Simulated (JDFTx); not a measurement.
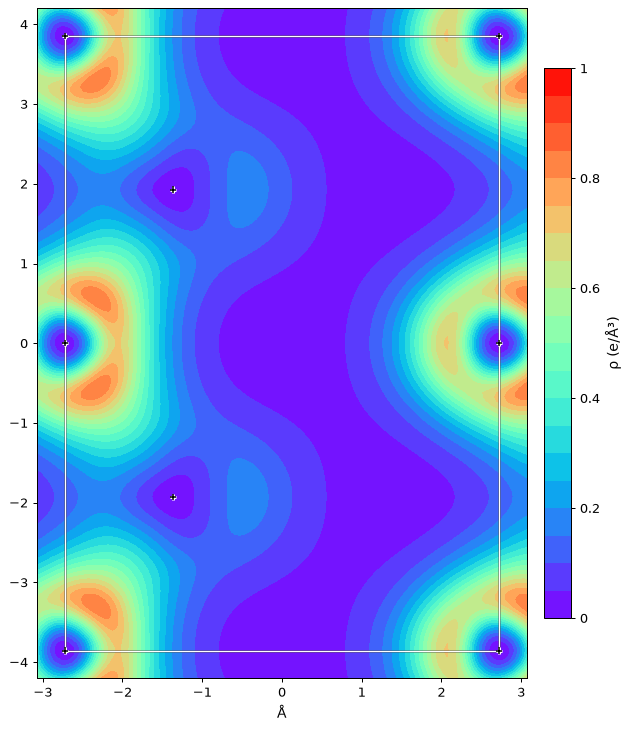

The valence charge density (pseudo) on a plane through atoms (crosses mark nuclei in the plane).

These are results of Kohn-Sham DFT of a periodic cell, PBE, PseudoDojo-SR-PBE-0.5-standard (JDFTx 1.7.0 (patched build)), not measurements.

Candidates:
A. Rb, a = 4.94 Å, b = 4.97 Å, c = 5.01 Å, α = 111.25°, β = 107.73°, γ = 108.77°. Space group P-1; a structure from a database of computed crystals, not necessarily the ambient phase; changed on purpose from its base cell (cell strained at random at fixed volume).
B. AlP, a = 5.45 Å, b = 5.45 Å, c = 5.45 Å, α = 90.00°, β = 90.00°, γ = 90.00°. Space group F-43m; computed pressure about 3 GPa in this cell.
C. MgO, a = 4.22 Å, b = 4.22 Å, c = 4.22 Å, α = 90.00°, β = 90.00°, γ = 90.00°. Space group Fm-3m; a structure from a database of computed crystals, not necessarily the ambient phase; computed pressure about 3 GPa in this cell.

> Which system is this?

Candidate B: AlP on the (110) plane of the conventional cell, which holds P and Al. Al–P (2.36 Å): ρ at the midpoint is about 0.52 e/Å³.

Wall-clock times: PBE equation of state (2 runs, 2 atoms), 23 to 38 s each; PBE single point, 5.5 min. They ran on one thread of Arm Neoverse V2 or Intel Xeon Platinum 8488C (Sapphire Rapids). Launch command of the longest: `jdftx -c 1 -i Rb.in -o Rb.out`. Each time covers all that its run computed. The hosts were shared with other jobs.
